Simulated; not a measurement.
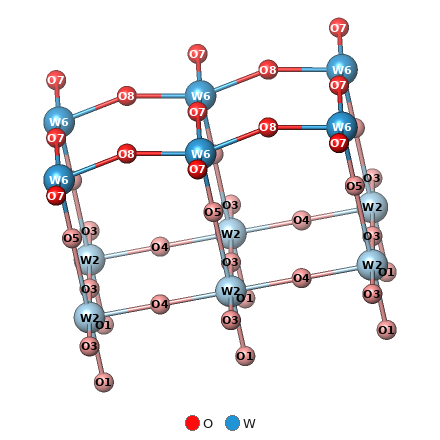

The system is H on a WO₃(100) slab cut from the Pm-3m phase, its upper half relaxed before the scan (8 atoms of substrate and one adsorbate in a 1 × 1 cell); the picture shows it without the atoms that are moved over the map. H is moved over the surface cell at a fixed height above a rigid substrate; the origin of the map has the adsorbate above O7; the height is held at 2.20 Å. Places are given modulo a cell vector. The map is drawn in real space over the plane of the surface. Grid: 8 × 8 points; 15 points were computed and 49 follow by symmetry. Energies: meV, counted from the lowest grid point. The magnetic moment jumps between some neighbouring points. With one adsorbate in each 1 × 1 cell, its nearest image is 3.8 Å away, so neighbouring adsorbates interact. At a fixed height the lowest place need not be the adsorption site. These are results of DFT PBE+D3(BJ), scalar-relativistic, plane waves, PAW, not measurements. Settings: cutoff 420 eV, k-mesh 7×7×1, gaussian smearing 0.05 eV, spin-polarised.

Range: position of H9 along the first surface vector from 0.000 to 0.875; position of H9 along the second surface vector from 0.000 to 0.875.

Question: What will the energy surface look like?

Answer: The lowest grid point is at the top site over a surface W atom, (0/8, 4/8) of the cell vectors. The highest grid point, the top site over a surface O atom, (0/8, 0/8) of the cell vectors, lies 142 meV above the lowest. At the lowest point the adsorbate has 1 W at 2.59 Å as nearest neighbours, at the highest 1 O at 2.20 Å.

```csv
"second ↓, first →",0/8,1/8,2/8,3/8,4/8,5/8,6/8,7/8
7/8,114,110,99,89,85,89,99,110
6/8,60,66,83,99,106,99,83,66
5/8,19,32,66,110,131,110,66,32
4/8,0,19,60,114,142,114,60,19
3/8,19,32,66,110,131,110,66,32
2/8,60,66,83,99,106,99,83,66
1/8,114,110,99,89,85,89,99,110
0/8,142,131,106,85,77,85,106,131
```

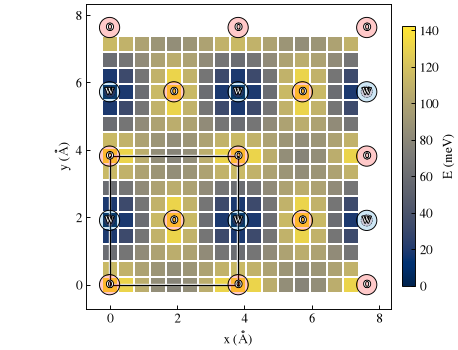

The picture shows one coloured cell a grid point, labelled circles for the atoms of the top layer and small ones for the second layer, the outline of one cell of the 2 × 2 shown.

Each point was launched as `dft run input.yaml --threads 1 --pin off --max-ram 3072MiB --backend cpu --events-out ev --progress --plain --runs-dir out`. The whole map (15 points run) took 58 min on 1 thread of Arm Neoverse V1, on a shared host.

PAW datasets: the set soft_1.
